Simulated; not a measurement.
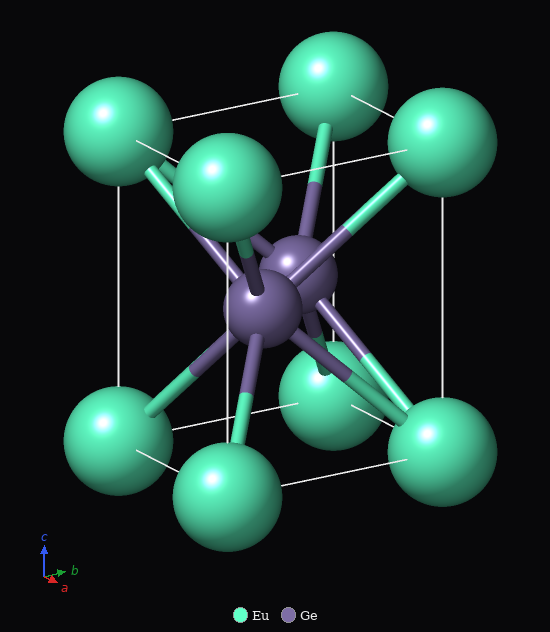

The image is a ball-and-stick drawing of a crystal, viewed slightly off an axis. The unit cell is drawn as a box.

EuGe$_{2}$, a = 4.417 Å, b = 4.417 Å, c = 4.215 Å, α = 90.00°, β = 90.00°, γ = 120.00°. Within 0.01 Å the space group is P6/mmm (No. 191), primitive hexagonal: AlB₂ type. The structure was taken from a structure listed in the Materials Project. Earlier steps of the study, as a rule a relaxation of our own, may have changed the cell and positions, so they can lie some per cent off the listed ones. It went into a calculation with the program.

This one geometry was computed with an electronic-structure code (DFT, plane waves, PAW) at three levels of theory: PBEsol, LDA and r2SCAN.

Question: Which level gives the highest pressure at this volume, and what does that say about its equilibrium volume?

Answer: Highest: r2SCAN (-0.9 GPa), which points to the largest equilibrium volume. Lowest, with the smallest volume: LDA (-5.1 GPa). Levels within 0.5 GPa of each other can't be told apart.

Question: How does the band gap change with the level of theory?

Answer: All levels give a metal.

Question: Collect the results in a table.

Answer:
| level | cutoff (eV) | k-mesh of the run's cell | gap (eV) | pressure (GPa) | absolute moment (μB/atom) |
| --- | --- | --- | --- | --- | --- |
| PBEsol | 420 | 10×10×8 | metal | -3.1 | 2.32 |
| LDA | 420 | 10×10×8 | metal | -5.1 | 2.31 |
| r2SCAN | 500 | 10×10×8 | metal | -0.9 | 2.34 |

Gaps are taken on the k-mesh, the band path or extra points of each run.

Wall-clock times with 3 atoms in the input: PBEsol single point, 18 s; LDA single point, 20 s; r2SCAN single point, 74 s. They ran on 2 threads of Arm Neoverse V1. Launch command: `dft run input.yaml --threads 2 --pin off --max-ram 2662MiB --backend cpu --events-out ev --progress --plain --runs-dir out`. The times give a sense of scale, and aren't a controlled comparison. The hosts were shared with other jobs. The program was a development build.
